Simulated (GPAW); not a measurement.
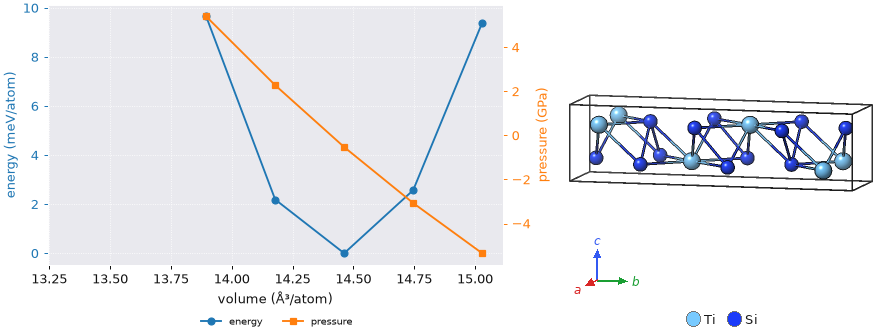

Plotted: energy and pressure against volume for TiSi₂, space group Cmcm (No. 63). The conventional cell is drawn beside the plot.

Cell as given: a = 6.986 Å, b = 6.986 Å, c = 3.565 Å, α = 90.00°, β = 90.00°, γ = 150.73°; 6 atoms.

How it was computed, with GPAW 26.7.0: PAW DFT in plane waves, on a grid or in atomic orbitals, no spin polarisation; energies at scaled volumes of the given cell, shape and fractions fixed, counted from the fit's minimum, third-order Birch-Murnaghan fit. Level: PBE.

k mesh 5×5×5; occupations Fermi–Dirac; smearing width 0.05 eV; potentials GPAW PAW data sets (gpaw data 1.2.1); wave cutoff 600 eV; program settings basis pw.

The points at volume 13.33 Å³/atom and 13.61 Å³/atom are left out of the plot. What values does the calculation give there?

```
volume (Å³/atom)  energy (meV/atom)  pressure (GPa)
           13.33              42.69           12.71
           13.61              22.92            8.86
```

Limits of the calculation: the atomic fractions, and in a volume scan the shape, are frozen while scaling, which makes layered, chain and framework solids too stiff.

Cost: the PBE equation of state behind this (6 atoms in its input) needed 12 min of wall time on one thread of Arm Neoverse V2. The host was shared with other jobs, which can slow a run.
